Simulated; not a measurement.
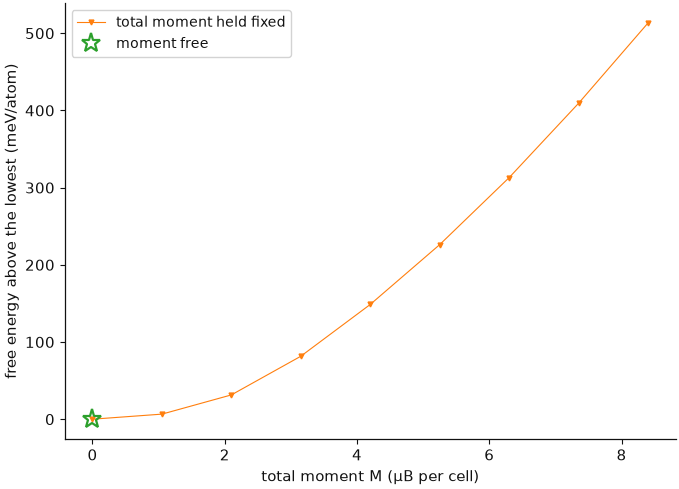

Fixed-spin-moment scan.
System: NbCr₂ (Fd-3m, 6 atoms in the cell).
Method: DFT, PBE, PAW, plane waves, scalar-relativistic; cutoff 420 eV, 6×6×6 k-mesh, Fermi–Dirac smearing of 0.1 eV, collinear spins.

> Which total moment is preferred in this cell?

Among the held moments the energy is lowest at M = 0 μB. The best free run ends at M = 0.0 μB, at or below every held value. Antiparallel orders weren't tried, and these are the states found from these starts; lower ones may exist.

Time and hardware: 11 timed runs behind this (inputs of 6 atoms) needed 2.1 to 7.2 s of wall time each (median 4.4 s), on 2 threads (processor not recorded). The program was a development build.
